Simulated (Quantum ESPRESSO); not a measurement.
**Single-point calculation, with input and output: HfO₂ (part 2 of 2)**

The same run, continued: HfO₂ (12 atoms in the cell); Kohn-Sham DFT of a periodic cell, LDA, GBRV 1.5 LDA, no spin polarisation (Quantum ESPRESSO 7.5); cutoff 612.26 eV, 4×5×4 k-mesh, fermi-dirac of 0.05 eV. The structure derives from a Materials Project entry. The volume is scaled by 0.94.

Geometry of the input (Å; fractional positions):
```
5.1129  0.0000  0.0000
0.0000  4.9026  0.0000
0.0000  0.0000  4.9299
Hf 0.9670  0.7325  0.7414
Hf 0.5330  0.7325  0.2414
Hf 0.4670  0.2675  0.7414
Hf 0.0330  0.2675  0.2414
O  0.6321  0.9286  0.8793
O  0.8679  0.9286  0.3793
O  0.2339  0.5399  0.4923
O  0.2661  0.5399  0.9923
O  0.7661  0.4601  0.9923
O  0.7339  0.4601  0.4923
O  0.1321  0.0714  0.8793
O  0.3679  0.0714  0.3793
```

## Log, continued
```
   -47.5628 -47.5497 -47.5448 -47.5438 -16.7942 -16.7390 -16.6967 -16.6538
   -16.5723 -16.4988 -16.4370 -16.3908 -16.3242 -16.3114 -16.3047 -16.2495
    -5.0834  -4.1336  -4.1191  -3.9808  -3.9472  -3.6114  -3.3492  -3.3218
     6.6663   7.0467   7.4291   7.5438   7.7105   7.8372   8.0543   8.4791
     8.8771   9.0427   9.4903   9.5573   9.9496  10.1317  10.3657  10.5164
    10.7778  10.9621  11.1022  11.1940  11.5200  11.5492  12.0349  12.1084
    17.0604  17.2835  17.4487  17.7914  18.0323  18.9096  19.0989  19.3189
    19.3312  19.8595  20.2029  20.3662  20.9497  21.3775

          k = 0.0000 0.4172-0.5186 (  4254 PWs)   bands (ev):

   -47.5538 -47.5538 -47.5467 -47.5467 -16.7734 -16.7734 -16.6890 -16.6890
   -16.5550 -16.5550 -16.4178 -16.4178 -16.2940 -16.2940 -16.2603 -16.2603
    -4.6072  -4.6072  -4.0537  -4.0537  -3.7944  -3.7944  -3.3352  -3.3352
     7.0782   7.0782   7.5883   7.5883   8.0422   8.0422   8.2290   8.2290
     8.9116   8.9116   9.3952   9.3952   9.9956   9.9956  10.4523  10.4523
    10.7418  10.7418  11.0301  11.0301  11.3378  11.3378  11.9484  11.9484
    16.9572  16.9572  17.4719  17.4719  18.6661  18.6661  19.0716  19.0716
    19.4630  19.4630  20.2758  20.2758  21.2322  21.2322

          k = 0.2500 0.0000 0.0000 (  4237 PWs)   bands (ev):

   -47.5702 -47.5503 -47.5404 -47.5402 -16.8468 -16.8276 -16.7984 -16.5570
   -16.5169 -16.4248 -16.4226 -16.3876 -16.3490 -16.2976 -16.2618 -16.2310
    -5.6618  -4.3171  -4.0147  -4.0079  -3.6312  -3.4292  -3.2531  -3.2175
     6.5274   6.5841   7.0135   7.1828   7.6606   7.8384   8.2874   8.6903
     8.6983   9.4034   9.6585   9.8218   9.9155  10.0597  10.2507  10.4260
    10.6685  11.1695  11.3089  11.5592  11.7134  11.7390  12.0072  12.0394
    17.5201  17.7095  17.9889  18.2497  18.3850  18.5297  18.6362  18.9595
    19.4605  19.6615  19.9258  20.2564  20.3013  21.3277

          k = 0.2500 0.0000 0.2593 (  4248 PWs)   bands (ev):

   -47.5658 -47.5489 -47.5446 -47.5418 -16.8048 -16.7831 -16.7633 -16.6295
   -16.4861 -16.4694 -16.4352 -16.3946 -16.3382 -16.3297 -16.2817 -16.2310
    -5.3867  -4.3029  -4.0955  -4.0575  -3.5842  -3.5676  -3.2862  -3.2654
     6.7681   6.9971   7.0644   7.4739   7.7111   7.9999   8.3181   8.4771
     8.7383   8.9397   9.5006   9.5918   9.9675  10.1228  10.3079  10.4552
    10.8148  10.8191  10.8940  11.2972  11.5864  11.7994  11.9539  11.9757
    17.2893  17.7849  17.8162  18.2543  18.4833  18.5232  18.7035  18.8441
    19.8073  19.9323  20.1810  20.3613  20.3871  21.3265

          k = 0.2500 0.0000-0.5186 (  4260 PWs)   bands (ev):

   -47.5552 -47.5552 -47.5453 -47.5453 -16.7270 -16.7270 -16.6960 -16.6960
   -16.5506 -16.5506 -16.4197 -16.4197 -16.3125 -16.3125 -16.2802 -16.2802
    -4.7121  -4.7121  -4.2037  -4.2037  -3.4813  -3.4813  -3.3818  -3.3818
     7.2052   7.2052   7.6439   7.6439   7.7529   7.7529   8.5241   8.5241
     8.7247   8.7247   9.2664   9.2664   9.7252   9.7252  10.4226  10.4226
    10.6141  10.6141  10.9244  10.9244  11.8351  11.8351  11.8657  11.8657
    17.2640  17.2640  17.9803  17.9803  18.6606  18.6606  18.9035  18.9035
    20.0097  20.0097  20.1774  20.1774  21.2712  21.2712

          k = 0.2500 0.2086 0.0000 (  4251 PWs)   bands (ev):

   -47.5682 -47.5507 -47.5416 -47.5407 -16.8301 -16.8020 -16.7693 -16.5596
   -16.5395 -16.4400 -16.4157 -16.3988 -16.3624 -16.3311 -16.2524 -16.2387
    -5.4992  -4.3292  -3.9850  -3.9601  -3.6942  -3.4524  -3.3566  -3.2575
     6.5401   6.8929   7.0479   7.1451   7.6514   7.9583   8.3686   8.6909
     8.7604   9.1135   9.5701   9.6327   9.8151  10.2107  10.3307  10.3604
    10.7770  11.0115  11.1803  11.5862  11.7078  11.7751  11.9221  12.0158
    17.4037  17.5921  17.8459  17.9349  18.3053  18.6657  18.8342  19.0373
    19.3387  19.8728  20.0064  20.3476  20.6438  21.3515

          k = 0.2500 0.2086 0.2593 (  4251 PWs)   bands (ev):

   -47.5642 -47.5493 -47.5447 -47.5429 -16.8292 -16.7867 -16.7641 -16.5958
   -16.5247 -16.4873 -16.4262 -16.3699 -16.3507 -16.3204 -16.2558 -16.2418
    -5.2726  -4.3490  -4.1191  -4.0789  -3.5958  -3.5241  -3.4141  -3.1945
     6.7851   7.0386   7.2875   7.5103   7.7142   7.9643   8.3545   8.6338
     8.7068   8.8498   9.2441   9.6201  10.0563  10.2115  10.3494  10.4814
    10.5896  10.8909  11.0472  11.1915  11.4867  11.6249  11.8886  11.9951
    17.1403  17.6601  17.7810  17.9096  18.2903  18.5029  18.8397  18.9931
    19.4836  19.9374  20.2895  20.5134  20.7156  21.3375

          k = 0.2500 0.2086-0.5186 (  4254 PWs)   bands (ev):

   -47.5544 -47.5544 -47.5461 -47.5461 -16.7983 -16.7983 -16.7067 -16.7067
   -16.5235 -16.5235 -16.3669 -16.3669 -16.3045 -16.3045 -16.2830 -16.2830
    -4.7175  -4.7175  -4.2303  -4.2303  -3.5615  -3.5615  -3.2713  -3.2713
     7.2223   7.2223   7.5393   7.5393   7.9883   7.9883   8.4864   8.4864
     8.7510   8.7510   9.2621   9.2621   9.8710   9.8710  10.3157  10.3157
    10.6130  10.6130  11.0079  11.0079  11.6083  11.6083  11.8628  11.8628
    17.1232  17.1232  17.8305  17.8305  18.5503  18.5503  18.9340  18.9340
    19.6181  19.6181  20.4126  20.4126  21.2488  21.2488

          k = 0.2500 0.4172 0.0000 (  4254 PWs)   bands (ev):

   -47.5639 -47.5525 -47.5430 -47.5416 -16.7871 -16.7543 -16.6965 -16.6052
   -16.5592 -16.5365 -16.4155 -16.3889 -16.3643 -16.3081 -16.3004 -16.2531
    -5.1316  -4.3426  -4.0508  -3.9157  -3.8697  -3.4882  -3.4109  -3.3246
     6.6601   6.9156   7.3252   7.6097   7.7210   7.9349   8.2548   8.4158
     8.8645   9.1785   9.3121   9.4396   9.7878   9.9221  10.2780  10.5573
    10.7329  10.8683  11.3716  11.4249  11.5750  11.6776  11.9379  12.0857
    17.0542  17.3753  17.4838  17.9661  18.2079  18.6818  18.9567  19.1660
    19.4852  19.9172  20.3933  20.8190  20.9300  21.4192

          k = 0.2500 0.4172 0.2593 (  4254 PWs)   bands (ev):

   -47.5606 -47.5511 -47.5449 -47.5444 -16.8337 -16.8019 -16.7570 -16.6725
   -16.5130 -16.4794 -16.3813 -16.3521 -16.3301 -16.3077 -16.2725 -16.2612
    -5.0119  -4.3880  -4.2595  -4.1837  -3.6448  -3.4386  -3.4094  -3.2141
     6.8731   7.1380   7.4948   7.6420   7.7304   8.0254   8.3223   8.5180
     8.7201   9.0670   9.1099   9.6223   9.8311  10.1180  10.3459  10.6858
    10.7253  10.7518  10.9480  11.1527  11.3400  11.5808  11.7291  11.9986
    16.8969  17.3045  17.4444  17.8927  18.0583  18.5481  18.8597  19.1430
    19.5063  19.9152  20.1146  20.6589  21.2257  21.4402

          k = 0.2500 0.4172-0.5186 (  4264 PWs)   bands (ev):

   -47.5527 -47.5527 -47.5478 -47.5478 -16.8368 -16.8368 -16.7907 -16.7907
   -16.4374 -16.4374 -16.3538 -16.3538 -16.2940 -16.2940 -16.2652 -16.2652
    -4.6727  -4.6727  -4.3833  -4.3833  -3.4806  -3.4806  -3.2467  -3.2467
     7.2858   7.2858   7.6199   7.6199   7.9812   7.9812   8.2722   8.2722
     9.1029   9.1029   9.4070   9.4070   9.9100   9.9100  10.2833  10.2833
    10.5347  10.5347  11.0055  11.0055  11.4020  11.4020  11.7741  11.7741
    16.9376  16.9376  17.4191  17.4191  18.5632  18.5632  18.8928  18.8928
    19.4888  19.4888  20.3037  20.3037  21.2705  21.2705

          k =-0.5000 0.0000 0.0000 (  4204 PWs)   bands (ev):

   -47.5607 -47.5607 -47.5399 -47.5399 -16.7109 -16.7109 -16.7025 -16.7025
   -16.5576 -16.5576 -16.4083 -16.4083 -16.3118 -16.3118 -16.2871 -16.2871
    -4.8941  -4.8941  -3.9016  -3.9016  -3.5762  -3.5762  -3.4184  -3.4184
     6.9407   6.9407   7.3802   7.3802   7.9268   7.9268   8.1175   8.1175
     8.5965   8.5965   9.6246   9.6246  10.0462  10.0462  10.3986  10.3986
    10.6946  10.6946  11.5291  11.5291  11.6432  11.6432  11.9189  11.9189
    17.7016  17.7016  18.2011  18.2011  18.3442  18.3442  18.7454  18.7454
    19.7558  19.7558  20.2833  20.2833  20.8807  20.8807

          k =-0.5000 0.0000 0.2593 (  4250 PWs)   bands (ev):

   -47.5576 -47.5576 -47.5429 -47.5429 -16.7247 -16.7247 -16.6884 -16.6884
   -16.5628 -16.5628 -16.4031 -16.4031 -16.3374 -16.3374 -16.2681 -16.2681
    -4.7488  -4.7488  -4.0441  -4.0441  -3.5536  -3.5536  -3.4511  -3.4511
     7.2485   7.2485   7.5061   7.5061   7.9846   7.9846   8.2659   8.2659
     8.5805   8.5805   9.4190   9.4190   9.7954   9.7954  10.3992  10.3992
    10.7762  10.7762  11.2199  11.2199  11.4629  11.4629  11.8329  11.8329
    17.5978  17.5978  18.1059  18.1059  18.4620  18.4620  18.7858  18.7858
    19.8549  19.8549  20.1874  20.1874  21.1356  21.1356

          k =-0.5000 0.0000-0.5186 (  4260 PWs)   bands (ev):

   -47.5503 -47.5503 -47.5503 -47.5503 -16.7133 -16.7133 -16.7133 -16.7133
   -16.4940 -16.4940 -16.4940 -16.4940 -16.2878 -16.2878 -16.2878 -16.2878
    -4.3966  -4.3966  -4.3966  -4.3966  -3.5057  -3.5057  -3.5057  -3.5057
     7.6079   7.6079   7.6079   7.6079   8.2861   8.2861   8.2861   8.2861
     8.8252   8.8252   8.8252   8.8252   9.9042   9.9042   9.9042   9.9042
    10.8768  10.8768  10.8768  10.8768  11.5888  11.5888  11.5888  11.5888
    17.6970  17.6970  17.6970  17.6970  18.8410  18.8410  18.8410  18.8410
    19.9382  19.9382  19.9382  19.9382  21.4439  21.4439

          k =-0.5000 0.2086 0.0000 (  4238 PWs)   bands (ev):

   -47.5597 -47.5597 -47.5409 -47.5409 -16.7497 -16.7497 -16.6577 -16.6577
   -16.5854 -16.5854 -16.3893 -16.3893 -16.3123 -16.3123 -16.2870 -16.2870
    -4.8467  -4.8467  -3.9206  -3.9206  -3.6449  -3.6449  -3.3732  -3.3732
     6.9014   6.9014   7.4748   7.4748   7.9560   7.9560   8.2974   8.2974
     8.7440   8.7440   9.4964   9.4964   9.7872   9.7872  10.2994  10.2994
    10.8785  10.8785  11.3529  11.3529  11.7242  11.7242  11.8312  11.8312
    17.4518  17.4518  18.0383  18.0383  18.2941  18.2941  18.9355  18.9355
    19.6526  19.6526  20.5393  20.5393  21.1203  21.1204

          k =-0.5000 0.2086 0.2593 (  4254 PWs)   bands (ev):

   -47.5569 -47.5569 -47.5436 -47.5436 -16.8026 -16.7958 -16.7123 -16.6826
   -16.5216 -16.5181 -16.3904 -16.3586 -16.3207 -16.3170 -16.2720 -16.2708
    -4.7997  -4.7230  -4.1549  -4.1431  -3.5433  -3.5419  -3.3751  -3.2982
     7.1625   7.2020   7.5915   7.6292   7.8250   8.1383   8.3521   8.3766
     8.6572   8.8179   9.1662   9.2295   9.9417  10.0576  10.2532  10.3855
    10.7275  10.8308  10.9837  11.1399  11.4481  11.5172  11.5999  11.9564
    17.2028  17.6770  17.8976  17.9151  18.2383  18.2882  18.6794  19.0734
    19.6168  19.9634  20.1752  20.4378  21.2878  21.3421

          k =-0.5000 0.2086-0.5186 (  4260 PWs)   bands (ev):

   -47.5503 -47.5503 -47.5503 -47.5503 -16.8002 -16.8002 -16.7776 -16.7776
   -16.4274 -16.4274 -16.4022 -16.4022 -16.2869 -16.2869 -16.2867 -16.2867
    -4.5411  -4.5411  -4.4739  -4.4739  -3.4285  -3.4285  -3.3503  -3.3503
     7.5454   7.5454   7.6778   7.6778   8.1142   8.1142   8.2531   8.2531
     8.9866   8.9866   9.0378   9.0378  10.0097  10.0097  10.0506  10.0506
    10.6307  10.6307  10.7438  10.7438  11.4414  11.4414  11.7735  11.7735
    17.3072  17.3072  17.7806  17.7806  18.4512  18.4512  18.8275  18.8275
    19.6852  19.6852  20.2056  20.2056  21.5035  21.5035

          k =-0.5000 0.4172 0.0000 (  4250 PWs)   bands (ev):

   -47.5578 -47.5578 -47.5427 -47.5427 -16.7769 -16.7769 -16.6360 -16.6360
   -16.5974 -16.5974 -16.3734 -16.3734 -16.3410 -16.3410 -16.2617 -16.2617
    -4.7610  -4.7610  -3.9775  -3.9775  -3.6959  -3.6959  -3.3434  -3.3434
     7.0043   7.0043   7.4880   7.4880   7.8489   7.8489   8.7248   8.7248
     9.0372   9.0372   9.3302   9.3302   9.6271   9.6271  10.0377  10.0377
    10.7584  10.7584  11.2393  11.2393  11.6796  11.6796  11.8556  11.8556
    17.2037  17.2037  17.6979  17.6979  18.2460  18.2460  19.0999  19.0999
    19.6663  19.6663  20.6888  20.6888  21.4935  21.4936

          k =-0.5000 0.4172 0.2593 (  4258 PWs)   bands (ev):

   -47.5556 -47.5556 -47.5449 -47.5449 -16.8506 -16.8500 -16.7730 -16.7568
   -16.4426 -16.4413 -16.3544 -16.3424 -16.3092 -16.3004 -16.2662 -16.2658
    -4.7923  -4.7446  -4.3169  -4.3101  -3.4596  -3.4368  -3.2598  -3.2336
     7.1865   7.3818   7.4614   7.7128   7.8597   7.9620   8.3074   8.4753
     8.9509   9.0150   9.3034   9.3610   9.9198   9.9513  10.2123  10.2728
    10.7457  10.7800  10.8622  11.1470  11.3087  11.4030  11.6842  11.7339
    16.9746  17.1463  17.7321  17.8035  18.0234  18.0530  18.7807  19.0992
    19.5895  19.7474  20.3243  20.5164  21.4706  21.4915

          k =-0.5000 0.4172-0.5186 (  4256 PWs)   bands (ev):

   -47.5502 -47.5502 -47.5502 -47.5502 -16.8728 -16.8728 -16.8633 -16.8633
   -16.3382 -16.3382 -16.3278 -16.3278 -16.2824 -16.2824 -16.2817 -16.2817
    -4.6680  -4.6680  -4.6357  -4.6357  -3.2558  -3.2558  -3.2167  -3.2167
     7.6115   7.6115   7.6543   7.6543   8.0250   8.0250   8.1515   8.1515
     9.2046   9.2046   9.2102   9.2102  10.0477  10.0477  10.0736  10.0736
    10.7088  10.7088  10.7784  10.7784  11.3762  11.3762  11.5678  11.5678
    17.0543  17.0543  17.2860  17.2860  18.4210  18.4210  18.6089  18.6089
    19.7260  19.7260  20.0478  20.0478  21.7206  21.7207

     the Fermi energy is    13.4338 ev

!    total energy              =    -894.65703290 Ry
     estimated scf accuracy    <          1.5E-10 Ry
     smearing contrib. (-TS)   =      -0.00000000 Ry
     internal energy E=F+TS    =    -894.65703290 Ry

     The total energy is F=E-TS. E is the sum of the following terms:
     one-electron contribution =     -93.99732414 Ry
     hartree contribution      =     108.67233379 Ry
     xc contribution           =    -360.26347832 Ry
     ewald contribution        =    -549.06856423 Ry

     convergence has been achieved in  10 iterations

     negative rho (up, down):  4.605E-01 0.000E+00

     Forces acting on atoms (cartesian axes, Ry/au):

     atom    1 type  1   force =     0.00274992   -0.01018957    0.00579151
     atom    2 type  1   force =    -0.00274992   -0.01018957    0.00579151
     atom    3 type  1   force =     0.00274992    0.01018957    0.00579151
     atom    4 type  1   force =    -0.00274992    0.01018957    0.00579151
     atom    5 type  2   force =    -0.00037969   -0.00578705    0.00022467
     atom    6 type  2   force =     0.00037969   -0.00578705    0.00022467
     atom    7 type  2   force =     0.00545520    0.00552467   -0.00601618
     atom    8 type  2   force =    -0.00545520    0.00552467   -0.00601618
     atom    9 type  2   force =    -0.00545520   -0.00552467   -0.00601618
     atom   10 type  2   force =     0.00545520   -0.00552467   -0.00601618
     atom   11 type  2   force =    -0.00037969    0.00578705    0.00022467
     atom   12 type  2   force =     0.00037969    0.00578705    0.00022467

     Total force =     0.033172     Total SCF correction =     0.000018

     Computing stress (Cartesian axis) and pressure

     negative rho (up, down):  4.605E-01 0.000E+00
          total   stress  (Ry/bohr**3)                   (kbar)     P=      116.27
   0.00077945   0.00000000   0.00000000          114.66        0.00        0.00
   0.00000000   0.00085465   0.00000000            0.00      125.72        0.00
   0.00000000   0.00000000   0.00073700            0.00        0.00      108.42

=------------------------------------------------------------------------------=
   JOB DONE.
=------------------------------------------------------------------------------=
```

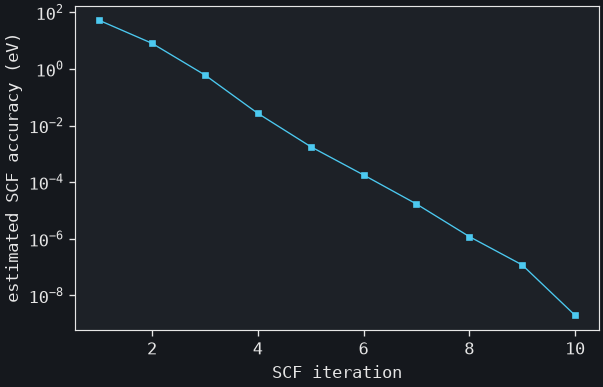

Convergence of the self-consistent field: estimated SCF accuracy against the iteration. The field takes 10 iterations in all.

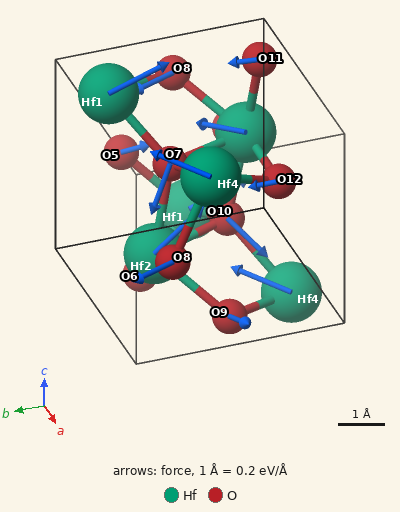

Forces on the atoms as blue arrows (ball-and-stick view of the cell of the calculation, seen at an oblique angle; atoms are numbered from 1 in the order of the input). The largest act on all 4 Hf atoms (0.31 eV/Å); O7, O8, O9, O10 (0.25 eV/Å); O5, O6, O11, O12 (0.15 eV/Å). The geometry is not a stationary point of this energy.

Time and hardware: the LDA single point behind this (12 atoms in its input) needed 1.8 min of wall time on 2 MPI ranks of Arm Neoverse V1. Command: `OMP_NUM_THREADS=1 mpirun -n 2 pw.x -nk 2 -in pw.in > pw.out`. The host was shared with other jobs.
